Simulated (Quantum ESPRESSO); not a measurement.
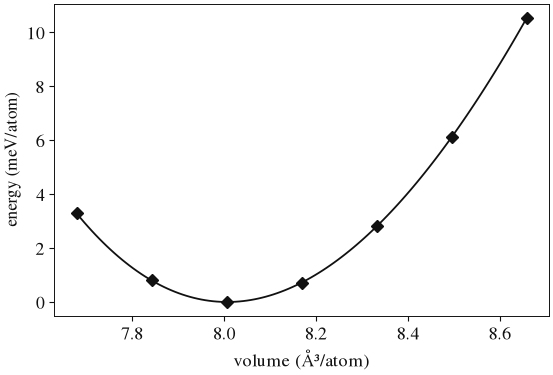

Plotted: energy against volume for LiF, space group Fm-3m (No. 225).

The given structure:
```
F Li
1.0
     0.00000    2.01400    2.01400
     2.01400    0.00000    2.01400
     2.01400    2.01400    0.00000
F Li
1 1
Direct
  0.50000 0.50000 0.50000
  0.00000 0.00000 0.00000
```

Computed with Quantum ESPRESSO 7.5: plane-wave DFT, no spin polarisation; energies at scaled volumes of the given cell, shape and fractions fixed, counted from the fit's minimum, third-order Birch-Murnaghan fit. Level: PBEsol.

```tsv
setting	value
k mesh	11×11×11
occupations	Fermi–Dirac
smearing width	0.05 eV
potentials	PseudoDojo 0.4.1 SR PBEsol standard
wave cutoff	1143 eV
density cutoff	4572 eV
```

This calculation gives: equilibrium volume 8.01 Å³/atom and bulk modulus 72.9 GPa.

Now F is replaced by Cl on all its sites, which gives LiCl in the same structure. The second calculation uses wave cutoff 1006.821 eV and k mesh 9×9×9. What happens?

The equilibrium volume rises from 8.01 to 16.22 Å³/atom (+102 %) and the bulk modulus falls from 72.9 to 35.1 GPa (−52 %).

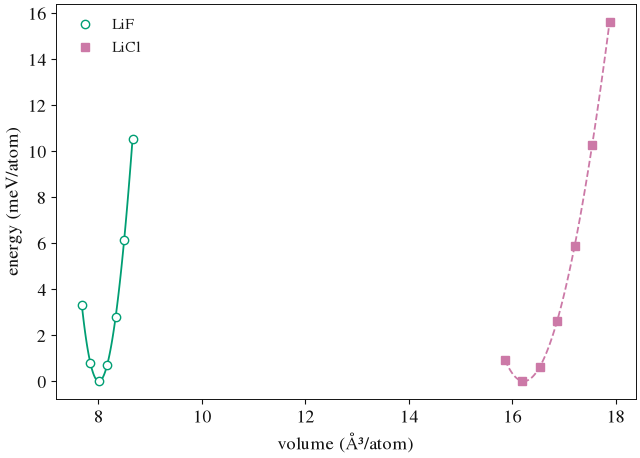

The two results together.

V0 and the bulk modulus come from third-order Birch–Murnaghan fits.

Of two timed runs behind this (PBEsol equation of state; inputs of 2 atoms), the shorter took 55 s of wall time and the longer 71 s, on one thread of Arm Neoverse V1 or Intel Xeon Platinum 8488C (Sapphire Rapids). Launch command: `OMP_NUM_THREADS=1 pw.x -in pw.in > pw.out`. The hosts were shared with other jobs, which can slow a run.
